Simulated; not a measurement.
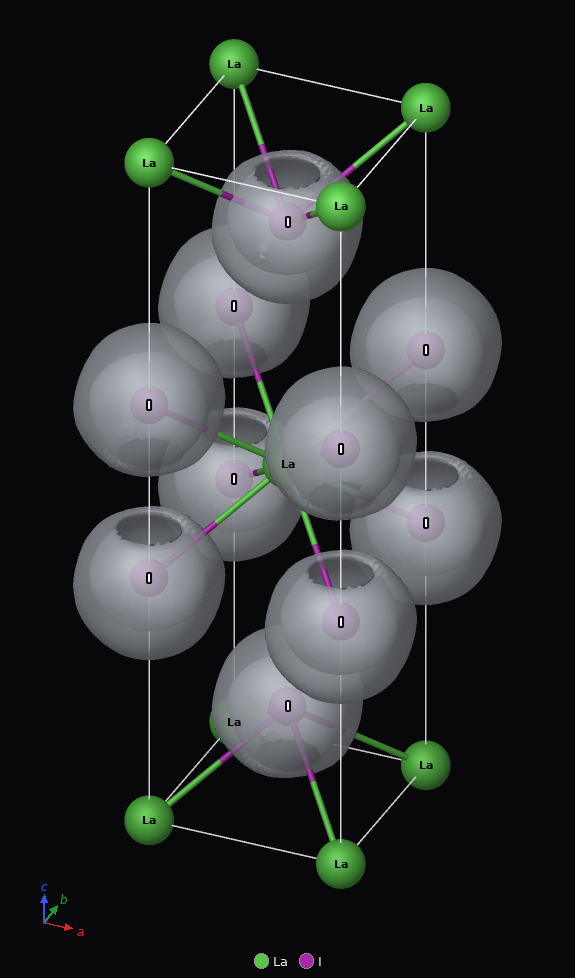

*LaI2. Isosurface of the electron localisation function at 0.7 (grey), seen at an oblique angle. Core shells and regions of very low density are left out. Sticks mark near contacts.*

Space group I4/mmm; a structure from a database of computed crystals, not necessarily the ambient phase; computed without spin polarisation.

Theory: DFT, PBE, PAW with the program's default frozen-core files, scalar-relativistic.

Question: What do the ELF domains correspond to?

Answer: At this value the surface marks out four regions wrapped around I (the valence shell of each), counted in one cell of 6 atoms. Regions shared between cells count once. Along the contacts the grid gives the following. La–I (3.38 Å): the ELF peaks at about 0.75 in the valence shell of I, 1.3 Å from its nucleus, and drops to about 0.10 between the two atoms: no shared electron pair shows on this line.

Timing: the run behind this (3 atoms in its input) took 61 s of wall time on one thread of Arm Neoverse V2, with a peak memory of 0.68 GiB. The host was shared with other jobs. The program was a development build.
